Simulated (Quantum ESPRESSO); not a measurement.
# Run report: CuO, single-point calculation

- system: CuO (Cc, 4 atoms in the cell)
- method: Kohn-Sham DFT of a periodic cell, LDA, GBRV 1.5 LDA, no spin polarisation (Quantum ESPRESSO 7.5)

The structure derives from an entry of the Crystallography Open Database. The volume is scaled by 1.02.

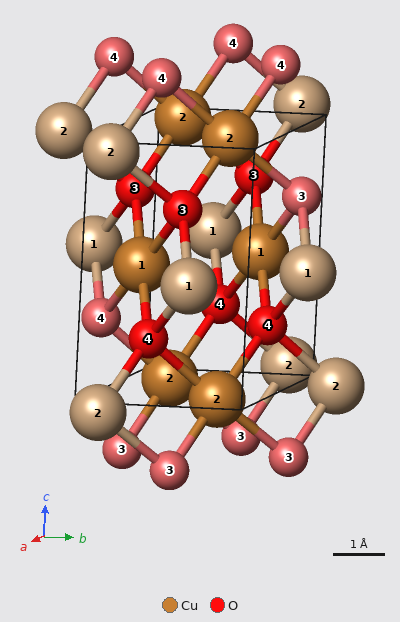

*The structure as given in the input (ball-and-stick view of the cell 2 times as large as that of the calculation, set on its symmetry axes, seen slightly off an axis; neighbours outside the cell are drawn fainter; atoms are numbered from 1 in the order of the input). An atom can appear more than once, as a periodic image.*

Near neighbours in the periodic cell (some may lie outside the picture): Cu has 4 O at 1.92 to 2.03 Å; O has 4 Cu at 1.92 to 2.03 Å.

Input
```
&CONTROL
  calculation = 'scf'
  prefix = 'pwscf'
  outdir = './tmp'
  pseudo_dir = './pseudo'
  tprnfor = .true.
  tstress = .true.
  disk_io = 'nowf'
/
&SYSTEM
  ibrav = 0
  nat = 4
  ntyp = 2
  ecutwfc = 56
  ecutrho = 448
  nbnd = 34
  occupations = 'smearing'
  smearing = 'fd'
  degauss = 0.00367493
/
&ELECTRONS
  conv_thr = 8d-10
  electron_maxstep = 120
  mixing_beta = 0.5
/
ATOMIC_SPECIES
Cu    63.5460 cu_lda_v1.2.uspp.F.UPF
O     15.9990 o_lda_v1.2.uspp.F.UPF
CELL_PARAMETERS angstrom
   2.3601779360   -1.7247473506    0.0000000000
   2.3601779360    1.7247473506    0.0000000000
  -0.8662535568    0.0000000000    5.0929435705
ATOMIC_POSITIONS crystal
Cu     0.4968000000    0.0032000000    0.5000000000
Cu     0.0032000000    0.4968000000    0.0000000000
O      0.4056000000    0.5714000000    0.7537000000
O      0.5714000000    0.4056000000    0.2537000000
K_POINTS automatic
10 10 5 0 0 0
```

Run as:
```bash
OMP_NUM_THREADS=1 mpirun -n 2 pw.x -nk 2 -in pw.in > pw.out
```

Log
```
This program is part of the open-source Quantum ESPRESSO suite
     for quantum simulation of materials; please cite
         "P. Giannozzi et al., J. Phys.:Condens. Matter 21 395502 (2009);
         "P. Giannozzi et al., J. Phys.:Condens. Matter 29 465901 (2017);
         "P. Giannozzi et al., J. Chem. Phys. 152 154105 (2020);
          URL
     in publications or presentations arising from this work. More details at

     Message from routine setup:
     using ibrav=0 with symmetry is DISCOURAGED, use correct ibrav instead

     K-points division:     npool     =       2
     Subspace diagonalization in iterative solution of the eigenvalue problem:
     a serial algorithm will be used

     G-vector sticks info
     --------------------
     sticks:   dense  smooth     PW     G-vecs:    dense   smooth      PW
     Sum        1035     519    167                44777    15833    2799

     Using Slab Decomposition

     bravais-lattice index     =            0
     lattice parameter (alat)  =       5.5241  a.u.
     unit-cell volume          =     279.8116 (a.u.)^3
     number of atoms/cell      =            4
     number of atomic types    =            2
     number of electrons       =        50.00
     number of Kohn-Sham states=           34
     kinetic-energy cutoff     =      56.0000  Ry
     charge density cutoff     =     448.0000  Ry
     scf convergence threshold =      8.0E-10
     mixing beta               =       0.5000
     number of iterations used =            8  plain     mixing
     Exchange-correlation= SLA  PZ   NOGX NOGC
                           (   1   1   0   0   0   0   0)

     celldm(1)=   5.524078  celldm(2)=   0.000000  celldm(3)=   0.000000
     celldm(4)=   0.000000  celldm(5)=   0.000000  celldm(6)=   0.000000

     crystal axes: (cart. coord. in units of alat)
               a(1) = (   0.807391  -0.590017   0.000000 )
               a(2) = (   0.807391   0.590017   0.000000 )
               a(3) = (  -0.296336   0.000000   1.742240 )

     reciprocal axes: (cart. coord. in units 2 pi/alat)
               b(1) = (  0.619279 -0.847433  0.105332 )
               b(2) = (  0.619279  0.847433  0.105332 )
               b(3) = ( -0.000000  0.000000  0.573974 )

     PseudoPot. # 1 for Cu read from file:
     cu_lda_v1.2.uspp.F.UPF
     Pseudo is Ultrasoft + core correction, Zval = 19.0
     Generated by new atomic code, or converted to UPF format
     Using radial grid of  867 points,  6 beta functions with:
                l(1) =   0
                l(2) =   0
                l(3) =   1
                l(4) =   1
                l(5) =   2
                l(6) =   2
     Q(r) pseudized with  8 coefficients,  rinner =    1.150   1.150   1.150
                                                       1.150   1.150

     PseudoPot. # 2 for O  read from file:
     o_lda_v1.2.uspp.F.UPF
     Pseudo is Ultrasoft + core correction, Zval =  6.0
     Generated by new atomic code, or converted to UPF format
     Using radial grid of  737 points,  5 beta functions with:
                l(1) =   0
                l(2) =   0
                l(3) =   1
                l(4) =   1
                l(5) =   2
     Q(r) pseudized with  8 coefficients,  rinner =    0.900   0.900   0.900
                                                       0.900   0.900

     atomic species   valence    mass     pseudopotential
     Cu               19.00    63.54600     Cu( 1.00)
     O                 6.00    15.99900     O ( 1.00)

      2 Sym. Ops. (no inversion) found ( 1 have fractional translation)

   Cartesian axes

     site n.     atom                  positions (alat units)
         1        Cu     tau(   1) = (   0.2555275  -0.2912324   0.8711199  )
         2        Cu     tau(   2) = (   0.4036954   0.2912324   0.0000000  )
         3        O      tau(   3) = (   0.5654725   0.0978248   1.3131261  )
         4        O      tau(   4) = (   0.7136404  -0.0978248   0.4420062  )

     number of k points=   141  Fermi-Dirac smearing, width (Ry)=  0.0037

     Number of k-points >= 100: set verbosity='high' to print them.

     Dense  grid:    44777 G-vectors     FFT dimensions: (  40,  40,  72)

     Smooth grid:    15833 G-vectors     FFT dimensions: (  27,  27,  48)

     Check: negative core charge=   -0.000002

     Initial potential from superposition of free atoms

     starting charge      48.0000, renormalised to      50.0000
     Starting wfcs are   34 randomized atomic wfcs

     Self-consistent Calculation

     iteration #  1     ecut=    56.00 Ry     beta= 0.50
     Davidson diagonalization with overlap
     ethr =  1.00E-02,  avg # of iterations =  4.3

     total energy              =    -868.97104186 Ry
     estimated scf accuracy    <       4.81815397 Ry

     iteration #  2     ecut=    56.00 Ry     beta= 0.50
     Davidson diagonalization with overlap
     ethr =  9.64E-03,  avg # of iterations =  3.0

     total energy              =    -870.59365695 Ry
     estimated scf accuracy    <       8.99566777 Ry

     iteration #  3     ecut=    56.00 Ry     beta= 0.50
     Davidson diagonalization with overlap
     ethr =  9.64E-03,  avg # of iterations =  2.0

     total energy              =    -871.50469448 Ry
     estimated scf accuracy    <       0.30081371 Ry

     iteration #  4     ecut=    56.00 Ry     beta= 0.50
     Davidson diagonalization with overlap
     ethr =  6.02E-04,  avg # of iterations =  2.1

     total energy              =    -871.53454045 Ry
     estimated scf accuracy    <       0.02657115 Ry

     iteration #  5     ecut=    56.00 Ry     beta= 0.50
     Davidson diagonalization with overlap
     ethr =  5.31E-05,  avg # of iterations =  3.5

     total energy              =    -871.54042202 Ry
     estimated scf accuracy    <       0.00450990 Ry

     iteration #  6     ecut=    56.00 Ry     beta= 0.50
     Davidson diagonalization with overlap
     ethr =  9.02E-06,  avg # of iterations =  2.8

     total energy              =    -871.54101183 Ry
     estimated scf accuracy    <       0.00017313 Ry

     iteration #  7     ecut=    56.00 Ry     beta= 0.50
     Davidson diagonalization with overlap
     ethr =  3.46E-07,  avg # of iterations =  2.8

     total energy              =    -871.54096898 Ry
     estimated scf accuracy    <       0.00017286 Ry

     iteration #  8     ecut=    56.00 Ry     beta= 0.50
     Davidson diagonalization with overlap
     ethr =  3.46E-07,  avg # of iterations =  2.0

     total energy              =    -871.54100990 Ry
     estimated scf accuracy    <       0.00002378 Ry

     iteration #  9     ecut=    56.00 Ry     beta= 0.50
     Davidson diagonalization with overlap
     ethr =  4.76E-08,  avg # of iterations =  1.4

     total energy              =    -871.54101102 Ry
     estimated scf accuracy    <       0.00000306 Ry

     iteration # 10     ecut=    56.00 Ry     beta= 0.50
     Davidson diagonalization with overlap
     ethr =  6.11E-09,  avg # of iterations =  2.0

     total energy              =    -871.54101131 Ry
     estimated scf accuracy    <       0.00000015 Ry

     iteration # 11     ecut=    56.00 Ry     beta= 0.50
     Davidson diagonalization with overlap
     ethr =  3.01E-10,  avg # of iterations =  2.0

     total energy              =    -871.54101134 Ry
     estimated scf accuracy    <          4.6E-09 Ry

     iteration # 12     ecut=    56.00 Ry     beta= 0.50
     Davidson diagonalization with overlap
     ethr =  9.17E-12,  avg # of iterations =  3.2

     End of self-consistent calculation

     Number of k-points >= 100: set verbosity='high' to print the bands.

     the Fermi energy is    10.9753 ev

!    total energy              =    -871.54101135 Ry
     estimated scf accuracy    <          6.5E-10 Ry
     smearing contrib. (-TS)   =      -0.00141734 Ry
     internal energy E=F+TS    =    -871.53959400 Ry

     The total energy is F=E-TS. E is the sum of the following terms:
     one-electron contribution =    -626.51254710 Ry
     hartree contribution      =     338.91913880 Ry
     xc contribution           =     -90.59511922 Ry
     ewald contribution        =    -493.35106648 Ry

     convergence has been achieved in  12 iterations

     Forces acting on atoms (cartesian axes, Ry/au):

     atom    1 type  1   force =    -0.02112361   -0.01066441    0.00784113
     atom    2 type  1   force =    -0.02112361    0.01066441    0.00784113
     atom    3 type  2   force =     0.02112361   -0.02099009   -0.00784113
     atom    4 type  2   force =     0.02112361    0.02099009   -0.00784113

     Total force =     0.056030     Total SCF correction =     0.000012

     Computing stress (Cartesian axis) and pressure

          total   stress  (Ry/bohr**3)                   (kbar)     P=     -119.16
  -0.00087597   0.00000000  -0.00000357         -128.86        0.00       -0.53
  -0.00000000  -0.00053998   0.00000000           -0.00      -79.43        0.00
  -0.00000357  -0.00000000  -0.00101411           -0.53       -0.00     -149.18

=------------------------------------------------------------------------------=
   JOB DONE.
=------------------------------------------------------------------------------=
```

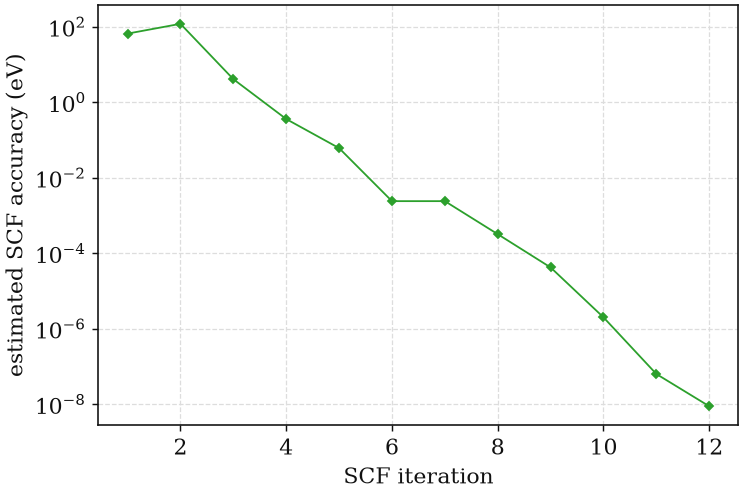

*Convergence of the self-consistent field: estimated SCF accuracy against the iteration.*

The field takes 12 iterations in all.

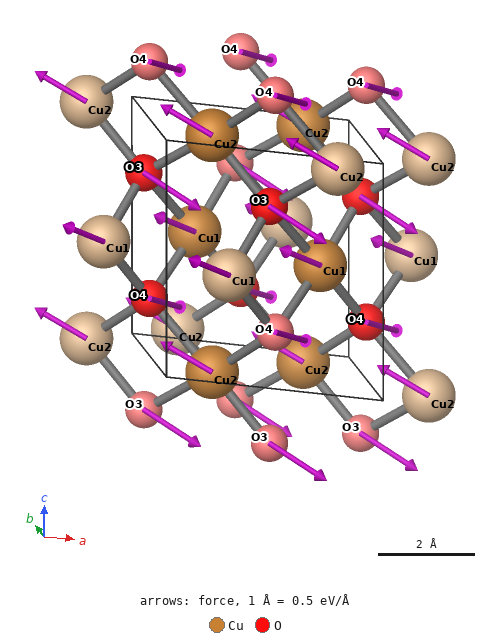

*Forces on the atoms as pink arrows (ball-and-stick view of the cell 2 times as large as that of the calculation, set on its symmetry axes, seen slightly off an axis; neighbours outside the cell are drawn fainter; atoms are numbered from 1 in the order of the input).*

The largest act on O3, O4 (0.79 eV/Å); Cu1, Cu2 (0.64 eV/Å). The geometry is not a stationary point of this energy.

Results in brief

| quantity | value |
| --- | --- |
| outcome | converged |
| space group (tolerance 0.01 Å) | Cc (9) |
| electrons treated | 50 |
| free energy | −11857.9195 eV |
| Fermi energy | 10.975 eV |
| gap on the k-point mesh | none (metallic) |
| pressure | −11.92 GPa |
| largest force (length of the vector) | 0.792 eV/Å |
| hardware | 2 threads of Arm Neoverse V2, 24 GiB of memory available, shared host |
| wall time | 97 s (CPU time 3.2 min) |
| peak memory | 0.46 GiB |

Notes

The run has no spin polarisation, so a magnetic state may lie lower. The cell is under a tension of 11.9 GPa at this level, so it is not at its volume of zero pressure.
